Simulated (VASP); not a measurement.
# Geometry relaxation of TaSi$_{2}$ (part 1 of 4)

System: TaSi$_{2}$ (P6₂22, 9 atoms in the cell).
Method: Kohn-Sham DFT of a periodic cell, PBE, VASP PAW PBE potentials, minimal, no spin polarisation (VASP 6.6.1).

The structure derives from an entry of the Crystallography Open Database.

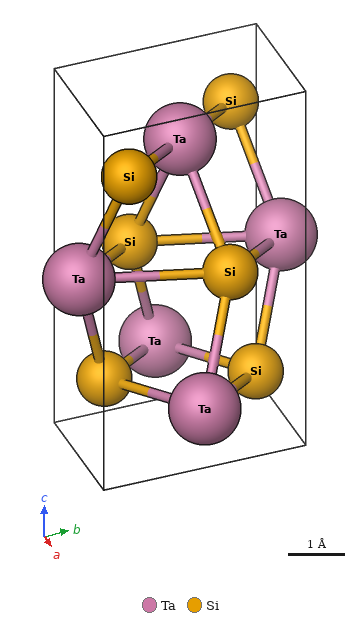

Figure 1. The starting structure (ball-and-stick view of the cell of the calculation, seen slightly off an axis).

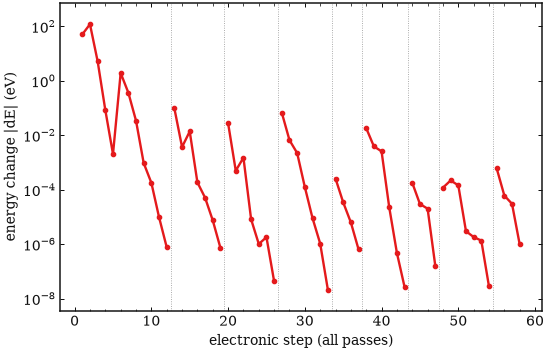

Figure 2. Convergence of the self-consistent field: energy change |dE| against the electronic step. Each stretch between dotted lines is the SCF of one geometry step of a relaxation. The 9 ionic steps take 4 to 12 electronic steps each. The density is held fixed in the first few steps, and dE rises again when its update begins.

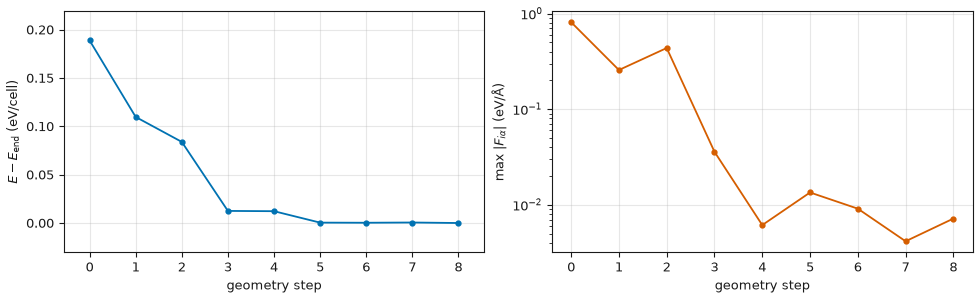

Figure 3. Progress of the relaxation, step by step (steps are counted from 0).

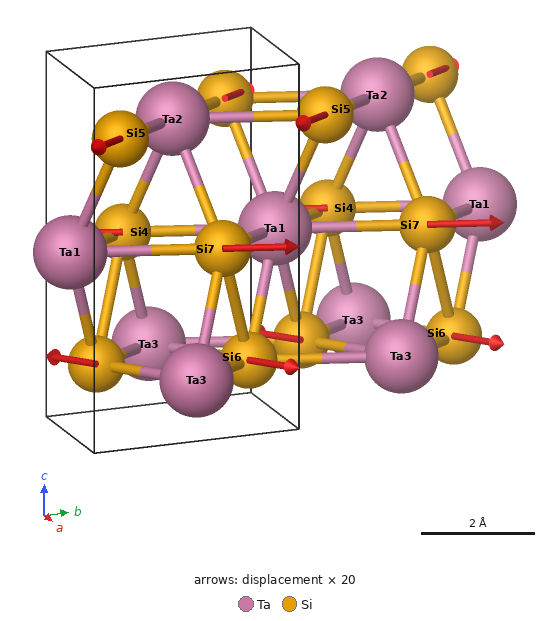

Figure 4. The starting structure with the displacements (without the part carried along by the change of the cell) as red arrows, magnified 20 times (ball-and-stick view of the cell of the calculation, repeated 1 × 2 × 1, seen slightly off an axis). The energy falls by 0.189 eV per cell of the calculation in 8 geometry steps. Largest force component: 0.81 eV/Å at the start, 0.0072 eV/Å at the end. The largest moves relative to the cell, 0.070 Å, are those of Si4, Si5, Si6, Si7, Si8 and Si9. Ta stays in place. The volume changes by +1.5 %, with a = b 4.780 → 4.814 Å (+0.7 %), c 6.564 → 6.567 Å (0.0 %). Distances before and after: Si4–Si7 2.759 → 2.639 Å, Ta1–Si4 2.760 → 2.849 Å, Si4–Si5 2.587 → 2.556 Å, Ta1–Si5 2.587 → 2.613 Å. The space group stays P6_222 (No. 180). (Atoms are counted from 1 in the order of the input.)

These pictures come from the run below.

INCAR
```
SYSTEM = TaSi2
  ALGO = Normal
  EDIFF = 1E-6
  EDIFFG = -0.01
  ENCUT = 300
  GGA = PE
  IBRION = 2
  ISIF = 3
  ISMEAR = 1
  KPAR = 4
  LASPH = .True.
  LCHARG = .False.
  LREAL = .False.
  LWAVE = .False.
  NELM = 80
  NSW = 90
  PREC = Accurate
  SIGMA = 0.1
```

KPOINTS
```
k-points
0
Gamma
  5 5 3
  0 0 0
```

POSCAR
```
TaSi2
1.0
    4.7800000000      0.0000000000      0.0000000000
   -2.3900000000      4.1396014301      0.0000000000
    0.0000000000      0.0000000000      6.5640000000
Ta Si
3 6
Direct
    0.5000000000      0.0000000000      0.5000000000
    0.5000000000      0.5000000000      0.8333333333
    0.0000000000      0.5000000000      0.1666666667
    0.1666500000      0.3333000000      0.5000000000
    0.8333500000      0.1666500000      0.8333333333
    0.6667000000      0.8333500000      0.1666666667
    0.8333500000      0.6667000000      0.5000000000
    0.1666500000      0.8333500000      0.8333333333
    0.3333000000      0.1666500000      0.1666666667
```

Run as:
```bash
cat potpaw_PBE.64/Ta/POTCAR potpaw_PBE.64/Si/POTCAR > POTCAR
mpirun -np 4 vasp_std > vasp.out
```

OSZICAR
```
N       E                     dE             d eps       ncg     rms          rms(c)
DAV:   1     0.506296817960E+02    0.50630E+02   -0.11399E+04   480   0.879E+02
DAV:   2    -0.691494140836E+02   -0.11978E+03   -0.11768E+03   664   0.159E+02
DAV:   3    -0.743588312223E+02   -0.52094E+01   -0.51518E+01   640   0.322E+01
DAV:   4    -0.744428407449E+02   -0.84010E-01   -0.83894E-01   616   0.480E+00
DAV:   5    -0.744448746870E+02   -0.20339E-02   -0.20335E-02   664   0.665E-01    0.339E+01
DAV:   6    -0.725122758292E+02    0.19326E+01   -0.76058E+00   600   0.963E+00    0.163E+01
DAV:   7    -0.721466206999E+02    0.36566E+00   -0.52464E-01   640   0.379E+00    0.400E+00
DAV:   8    -0.721123676258E+02    0.34253E-01   -0.46185E-02   688   0.107E+00    0.474E-01
DAV:   9    -0.721114148441E+02    0.95278E-03   -0.25080E-03   656   0.237E-01    0.252E-01
DAV:  10    -0.721112359770E+02    0.17887E-03   -0.40817E-04   640   0.102E-01    0.545E-02
DAV:  11    -0.721112261738E+02    0.98032E-05   -0.36911E-05   640   0.307E-02    0.109E-02
DAV:  12    -0.721112254037E+02    0.77011E-06   -0.68540E-06   624   0.107E-02
   1 F= -.72111225E+02 E0= -.72110321E+02  d E =-.721112E+02
       N       E                     dE             d eps       ncg     rms          rms(c)
DAV:   1    -0.722081206693E+02   -0.96894E-01   -0.55280E+00   520   0.125E+01    0.322E+00
DAV:   2    -0.722044321420E+02    0.36885E-02   -0.21093E-01   632   0.247E+00    0.191E+00
DAV:   3    -0.721906107180E+02    0.13821E-01   -0.18728E-02   632   0.685E-01    0.153E-01
DAV:   4    -0.721904251073E+02    0.18561E-03   -0.16936E-03   656   0.194E-01    0.987E-02
DAV:   5    -0.721903743132E+02    0.50794E-04   -0.99041E-05   688   0.467E-02    0.636E-02
DAV:   6    -0.721903668241E+02    0.74891E-05   -0.16446E-05   664   0.203E-02    0.699E-03
DAV:   7    -0.721903660963E+02    0.72776E-06   -0.33958E-06   552   0.893E-03
   2 F= -.72190366E+02 E0= -.72189968E+02  d E =-.791407E-01
       N       E                     dE             d eps       ncg     rms          rms(c)
DAV:   1    -0.722181654989E+02   -0.27799E-01   -0.63822E-01   512   0.428E+00    0.107E+00
DAV:   2    -0.722176678728E+02    0.49763E-03   -0.23837E-02   640   0.846E-01    0.615E-01
DAV:   3    -0.722161691908E+02    0.14987E-02   -0.22837E-03   616   0.240E-01    0.473E-02
DAV:   4    -0.722161610226E+02    0.81681E-05   -0.22222E-04   632   0.702E-02    0.387E-02
DAV:   5    -0.722161600131E+02    0.10096E-05   -0.12952E-05   696   0.169E-02    0.251E-02
DAV:   6    -0.722161618140E+02   -0.18009E-05   -0.27405E-06   496   0.861E-03    0.473E-03
DAV:   7    -0.722161617712E+02    0.42843E-07   -0.61703E-07   400   0.443E-03
   3 F= -.72216162E+02 E0= -.72215517E+02  d E =-.104936E+00
       N       E                     dE             d eps       ncg     rms          rms(c)
DAV:   1    -0.722833039242E+02   -0.67142E-01   -0.29279E+00   584   0.852E+00    0.117E+00
DAV:   2    -0.722898955962E+02   -0.65917E-02   -0.11733E-01   608   0.194E+00    0.605E-01
DAV:   3    -0.722876795766E+02    0.22160E-02   -0.61690E-03   640   0.420E-01    0.156E-01
DAV:   4    -0.722875543924E+02    0.12518E-03   -0.10147E-03   624   0.148E-01    0.552E-02
DAV:   5    -0.722875453237E+02    0.90687E-05   -0.33312E-05   688   0.286E-02    0.372E-02
DAV:   6    -0.722875463752E+02   -0.10515E-05   -0.13639E-05   632   0.179E-02    0.788E-03
DAV:   7    -0.722875463539E+02    0.21348E-07   -0.22536E-06   520   0.735E-03
   4 F= -.72287546E+02 E0= -.72286890E+02  d E =-.713846E-01
       N       E                     dE             d eps       ncg     rms          rms(c)
DAV:   1    -0.722878023049E+02   -0.25593E-03   -0.12296E-02   592   0.555E-01    0.739E-02
DAV:   2    -0.722878364874E+02   -0.34182E-04   -0.50665E-04   608   0.127E-01    0.405E-02
DAV:   3    -0.722878302343E+02    0.62531E-05   -0.26766E-05   632   0.275E-02    0.106E-02
DAV:   4    -0.722878308753E+02   -0.64107E-06   -0.42728E-06   512   0.961E-03
   5 F= -.72287831E+02 E0= -.72287244E+02  d E =-.716691E-01
       N       E                     dE             d eps       ncg     rms          rms(c)
DAV:   1    -0.723060853634E+02   -0.18255E-01   -0.78889E-01   584   0.468E+00    0.483E-01
DAV:   2    -0.723021879447E+02    0.38974E-02   -0.21763E-02   640   0.801E-01    0.267E-01
DAV:   3    -0.722996298945E+02    0.25581E-02   -0.51702E-03   640   0.321E-01    0.725E-02
DAV:   4    -0.722996523636E+02   -0.22469E-04   -0.29567E-04   632   0.941E-02    0.474E-02
DAV:   5    -0.722996518905E+02    0.47302E-06   -0.11238E-05   640   0.167E-02    0.297E-03
DAV:   6    -0.722996519170E+02   -0.26483E-07   -0.77298E-07   464   0.477E-03
   6 F= -.72299652E+02 E0= -.72301964E+02  d E =-.118210E-01
       N       E                     dE             d eps       ncg     rms          rms(c)
DAV:   1    -0.722998313220E+02   -0.17943E-03   -0.59304E-03   592   0.407E-01    0.415E-02
DAV:   2    -0.722998015285E+02    0.29793E-04   -0.16741E-04   648   0.700E-02    0.230E-02
DAV:   3    -0.722997814653E+02    0.20063E-04   -0.38314E-05   664   0.275E-02    0.673E-03
DAV:   4    -0.722997816260E+02   -0.16077E-06   -0.19555E-06   472   0.789E-03
   7 F= -.72299782E+02 E0= -.72302006E+02  d E =-.119508E-01
       N       E                     dE             d eps       ncg     rms          rms(c)
DAV:   1    -0.722998998527E+02   -0.11839E-03   -0.23029E-02   504   0.888E-01    0.309E-01
DAV:   2    -0.722996816146E+02    0.21824E-03   -0.38050E-04   624   0.105E-01    0.176E-01
DAV:   3    -0.722995371385E+02    0.14448E-03   -0.20771E-04   616   0.651E-02    0.239E-02
DAV:   4    -0.722995341582E+02    0.29803E-05   -0.11650E-05   616   0.162E-02    0.132E-02
DAV:   5    -0.722995323341E+02    0.18241E-05   -0.31050E-06   480   0.694E-03    0.824E-03
DAV:   6    -0.722995309873E+02    0.13468E-05   -0.86991E-07   344   0.408E-03    0.991E-04
DAV:   7    -0.722995309595E+02    0.27828E-07   -0.13701E-07   320   0.201E-03
   8 F= -.72299531E+02 E0= -.72301789E+02  d E =0.250667E-03
       N       E                     dE             d eps       ncg     rms          rms(c)
DAV:   1    -0.723001425277E+02   -0.61154E-03   -0.79496E-03   504   0.522E-01    0.181E-01
DAV:   2    -0.723000817585E+02    0.60769E-04   -0.13176E-04   624   0.617E-02    0.103E-01
DAV:   3    -0.723000515282E+02    0.30230E-04   -0.70552E-05   608   0.381E-02    0.140E-02
DAV:   4    -0.723000505484E+02    0.97980E-06   -0.37690E-06   504   0.942E-03
   9 F= -.72300051E+02 E0= -.72302290E+02  d E =-.268922E-03
```

Parts of OUTCAR
```
SYSTEM = TaSi2
   EDIFF = 1E-6
   EDIFFG = -0.01
   ENCUT = 300
   GGA = PE
   IBRION = 2
   ISIF = 3
   ISMEAR = 1
   LASPH = .True.
   LREAL = .False.
   NELM = 80
   NSW = 90
   PREC = Accurate

 ion  position               nearest neighbor table
   1  0.500  0.000  0.500-   6 2.59   9 2.59   8 2.59   5 2.59   4 2.76   7 2.76   7 2.76   4 2.76
                             4 2.76   7 2.76   2 3.24   2 3.24   3 3.24   3 3.24
   2  0.500  0.500  0.833-   4 2.59   7 2.59   6 2.59   9 2.59   8 2.76   5 2.76   8 2.76   5 2.76
                             8 2.76   5 2.76   1 3.24   1 3.24   3 3.24   3 3.24
   3  0.000  0.500  0.167-   4 2.59   7 2.59   5 2.59   8 2.59   6 2.76   9 2.76   9 2.76   6 2.76
                             6 2.76   9 2.76   1 3.24   1 3.24   2 3.24   2 3.24
   4  0.167  0.333  0.500-   5 2.59   9 2.59   3 2.59   2 2.59   7 2.76   1 2.76   1 2.76   1 2.76
                             7 2.76   7 2.76
   5  0.833  0.167  0.833-   4 2.59   6 2.59   1 2.59   3 2.59   8 2.76   2 2.76   2 2.76   2 2.76
                             8 2.76   8 2.76
   6  0.667  0.833  0.167-   7 2.59   5 2.59   1 2.59   2 2.59   9 2.76   3 2.76   3 2.76   3 2.76
                             9 2.76   9 2.76
   7  0.833  0.667  0.500-   8 2.59   6 2.59   3 2.59   2 2.59   4 2.76   1 2.76   1 2.76   1 2.76
                             4 2.76   4 2.76
   8  0.167  0.833  0.833-   7 2.59   9 2.59   1 2.59   3 2.59   5 2.76   2 2.76   2 2.76   2 2.76
                             5 2.76   5 2.76
   9  0.333  0.167  0.167-   4 2.59   8 2.59   1 2.59   2 2.59   6 2.76   3 2.76   3 2.76   3 2.76
                             6 2.76   6 2.76

  LATTYP: Found a hexagonal cell.
 ALAT       =     4.7800000000
 C/A-ratio  =     1.3732217573

  Lattice vectors:

 A1 = (   4.7800000000,   0.0000000000,   0.0000000000)
 A2 = (  -2.3900000000,   4.1396014301,   0.0000000000)
 A3 = (   0.0000000000,   0.0000000000,   6.5640000000)

Analysis of symmetry for initial positions (statically):
=====================================================================
 Subroutine PRICEL returns:
 Original cell was already a primitive cell.

 Routine SETGRP: Setting up the symmetry group for a
 hexagonal supercell.

 Subroutine GETGRP returns: Found 12 space group operations
 (whereof  4 operations were pure point group operations)
 out of a pool of 24 trial point group operations.

The static configuration has the point symmetry D_2 .
 The point group associated with its full space group is D_6 .

Analysis of symmetry for dynamics (positions and initial velocities):
=====================================================================
 Subroutine PRICEL returns:
 Original cell was already a primitive cell.

 Routine SETGRP: Setting up the symmetry group for a
 hexagonal supercell.

 Subroutine GETGRP returns: Found 12 space group operations
 (whereof  4 operations were pure point group operations)
 out of a pool of 24 trial point group operations.

The dynamic configuration has the point symmetry D_2 .
 The point group associated with its full space group is D_6 .

 Subroutine INISYM returns: Found 12 space group operations
 (whereof  4 operations are pure point group operations),
 and found     1 'primitive' translations

----------------------------------------------------------------------------------------

                                     Primitive cell

  volume of cell :     129.8838

  direct lattice vectors                    reciprocal lattice vectors
     4.780000000  0.000000000  0.000000000     0.209205021  0.120784575  0.000000000
    -2.390000000  4.139601430  0.000000000     0.000000000  0.241569150  0.000000000
     0.000000000  0.000000000  6.564000000     0.000000000  0.000000000  0.152346130

  length of vectors
     4.780000000  4.780000000  6.564000000     0.241569150  0.241569150  0.152346130

  position of ions in fractional coordinates (direct lattice)
     0.500000000  0.000000000  0.500000000
     0.500000000  0.500000000  0.833333333
     0.000000000  0.500000000  0.166666667
     0.166650000  0.333300000  0.500000000
     0.833350000  0.166650000  0.833333333
     0.666700000  0.833350000  0.166666667
     0.833350000  0.666700000  0.500000000
     0.166650000  0.833350000  0.833333333
     0.333300000  0.166650000  0.166666667

  ion indices of the primitive-cell ions
   primitive index   ion index
                 1           1
                 2           2
                 3           3
                 4           4
                 5           5
                 6           6
                 7           7
                 8           8
                 9           9

----------------------------------------------------------------------------------------

 KPOINTS: k-points

Automatic generation of k-mesh.
 Grid dimensions read from file:
 generate k-points for:    5    5    3

 Generating k-lattice:

  Cartesian coordinates                     Fractional coordinates (reciprocal lattice)
     0.041841004  0.024156915  0.000000000     0.200000000  0.000000000  0.000000000
     0.000000000  0.048313830  0.000000000     0.000000000  0.200000000  0.000000000
     0.000000000  0.000000000  0.050782043     0.000000000  0.000000000  0.333333333

  Length of vectors
     0.048313830  0.048313830  0.050782043

  Shift w.r.t. Gamma in fractional coordinates (k-lattice)
     0.000000000  0.000000000  0.000000000

 Subroutine IBZKPT returns following result:
 ===========================================

 Found     10 irreducible k-points:

 Following reciprocal coordinates:
            Coordinates               Weight
  0.000000  0.000000  0.000000      1.000000
  0.200000  0.000000  0.000000      6.000000
  0.400000 -0.000000  0.000000      6.000000
  0.200000  0.200000  0.000000      6.000000
  0.400000  0.200000  0.000000      6.000000
  0.000000  0.000000  0.333333      2.000000
  0.200000  0.000000  0.333333     12.000000
  0.400000 -0.000000  0.333333     12.000000
  0.200000  0.200000  0.333333     12.000000
  0.400000  0.200000  0.333333     12.000000
   k-points           NKPTS =     10   k-points in BZ     NKDIM =     10   number of bands    NBANDS=     24
   number of dos      NEDOS =    301   number of ions     NIONS =      9
   total plane-waves  NPLWV =  31360
   dimension x,y,z NGX =    28 NGY =   28 NGZ =   40
   dimension x,y,z NGXF=    56 NGYF=   56 NGZF=   80
   ions per type =               3   6
   NGX,Y,Z   is equivalent  to a cutoff of   9.74,  9.74, 10.13 a.u.
   NGXF,Y,Z  is equivalent  to a cutoff of  19.48, 19.48, 20.26 a.u.
 SYSTEM =  TaSi2
   PREC   = accura    normal or accurate (medium, high low for compatibility)
   ISTART =      0    job   : 0-new  1-cont  2-samecut
   ICHARG =      2    charge: 1-file 2-atom 10-const
   ISPIN  =      1    spin polarized calculation?
   LNONCOLLINEAR =      F non collinear calculations
   LSORBIT =      F    spin-orbit coupling
   LASPH  =      T    aspherical Exc in radial PAW
   ENCUT  =  300.0 eV  22.05 Ry    4.70 a.u.   6.75  6.75  9.27*2*pi/ulx,y,z
   NELM   =     80;   NELMIN=  2; NELMDL= -5     # of ELM steps
   EDIFF  = 0.1E-05   stopping-criterion for ELM
   LREAL  =      F    real-space projection
   EDIFFG = -.1E-01   stopping-criterion for IOM
   NSW    =     90    number of steps for IOM
   IBRION =      2    ionic relax: 0-MD 1-quasi-New 2-CG
   NFREE  =      1    steps in history (QN), initial steepest desc. (CG)
   ISIF   =      3    stress and relaxation
   ISYM   =      2    0-nonsym 1-usesym 2-fastsym
   POTIM  = 0.5000    time-step for ionic-motion
   TEBEG  =    0.0;   TEEND  =   0.0 temperature during run
   PSTRESS=    0.0 pullay stress
   NELECT =      39.0000    total number of electrons
   NUPDOWN=      -1.0000    fix difference up-down
   EMIN   =  10.00;   EMAX   =-10.00  energy-range for DOS
   EFERMI =   0.00;   METHOD = LEGACY
   ISMEAR =     1;   SIGMA  =   0.10  broadening in eV -4-tet -1-fermi 0-gaus
   EFERMI_NEDOS =   21; number of points for ismear=-14 and -15
   IALGO  =     38    algorithm
   IMIX   =      4    mixing-type and parameters
     AMIX     =   0.40;   BMIX     =  1.00
     AMIX_MAG =   1.60;   BMIX_MAG =  1.00
  volume/ion in A,a.u.               =      14.43        97.39
  Fermi-wavevector in a.u.,A,eV,Ry     =   1.096254  2.071621 16.351125  1.201774
  Thomas-Fermi vector in A             =   2.232593
   LORBIT       =      0    0 simple, 1 ext, 2 COOP (PROOUT), +10 PAW based schemes
   GGA     = PE    functional components
   LHFCALC =     F    Hartree Fock is set to
   AEXX    =    0.0000 exact exchange contribution
   IVDW    =     0    specifies the selected vdW correction
   LEPSILON=     F    determine dielectric tensor
   LRPA    =     F    only Hartree local field effects (RPA)
 conjugate gradient relaxation of ions
 non-spin polarized calculation
 Methfessel and Paxton  Order N= 1 SIGMA  =   0.10
  energy-cutoff  :      300.00
  volume of cell :      129.88
 maximum number of plane-waves:      1552
 NGX is ok and might be reduce to    28
   NGX = 13   NGY = 13   NGZ = 19

--------------------------------------- Ionic step        1  -------------------------------------------

 number of electron      39.0000001 magnetization
```

Run time: the PBE cell relaxation behind this (9 atoms in its input) took 51 s of wall time on 4 MPI ranks of Intel Xeon Platinum 8259CL (Skylake/Cascade Lake). The host was shared with other jobs.
